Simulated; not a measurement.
Input file:

```
crystal:
  lattice:
    - [3.924151, 0.0, 0.0]
    - [0.0, 3.924151, 0.0]
    - [0.0, 0.0, 3.924151]
  atoms:
    - { symbol: Al, position: [0.0, 0.5, 0.5] }
    - { symbol: Al, position: [0.5, 0.0, 0.5] }
    - { symbol: Al, position: [0.5, 0.5, 0.0] }
    - { symbol: Cu, position: [0.0, 0.0, 0.0] }
basis:
  ecutwfc: 420
kpoints:
  mp_grid: { grid: [12, 12, 12] }
hamiltonian:
  xc: pbesol
scf:
  occupations: { method: gaussian, width: 0.1 }
output:
  forces: true
  stress: true
  eigenvalues: true
  write_density: true
  write_potential: true
  elf: true
  volumetric_format: npy
relax:
  adjacent_minimum: "off"
  f_tol: 0.005
  max_steps: 80
  cell: { stress_tol: 0.05 }
```

Launched as:

```sh
dft run input.yaml --threads 2 --pin off --max-ram 5120MiB --backend cpu --events-out ev --progress --plain --runs-dir out
```

Below, planes, directions and counts refer to the conventional cell (a = 3.89 Å, b = 3.89 Å, c = 3.89 Å, α = 90.00°, β = 90.00°, γ = 90.00°).

The fields are those of the run's last geometry, not of the input's.

Space group Pm-3m; a cell that goes back to a database of computed crystals (as listed there, or changed since), not necessarily the ambient phase; computed without spin polarisation.

Theory: DFT PBEsol, scalar-relativistic, plane waves, PAW.

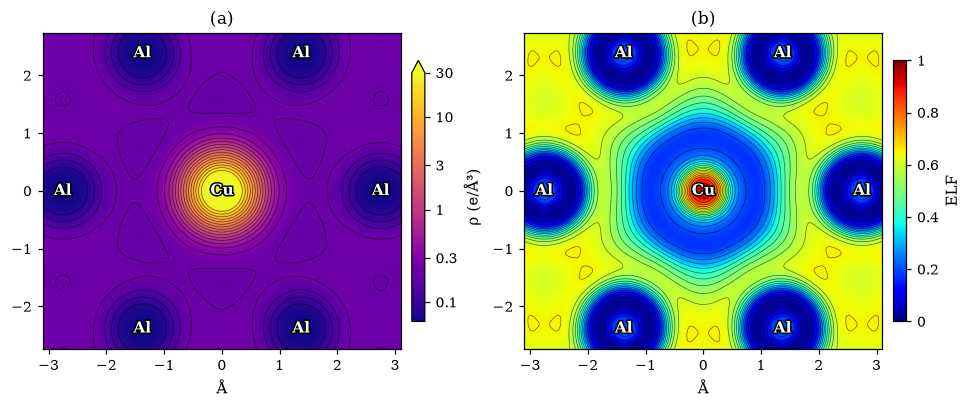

Al3Cu. (a) valence pseudo-density; (b) electron localisation function on the (111) plane of the conventional cell.

The density is the valence pseudo-density of a PAW calculation; it isn't the true density close to the nuclei.

Question: Interpret the plot.

Answer: The section cuts through Al and Cu sites.
Al–Al (2.75 Å): the density is about 0.22 e/Å³ at the midpoint; the ELF peaks at about 0.65 between the atoms.
Al–Cu (2.75 Å): the density is about 0.22 e/Å³ at the midpoint; the ELF is about 0.40 at the midpoint.
Between the atoms the lowest density in this plane is 0.2 e/Å³.
The features right at Cu lie inside the PAW spheres, where the map follows smoothed inner orbitals and isn't to be read closely.
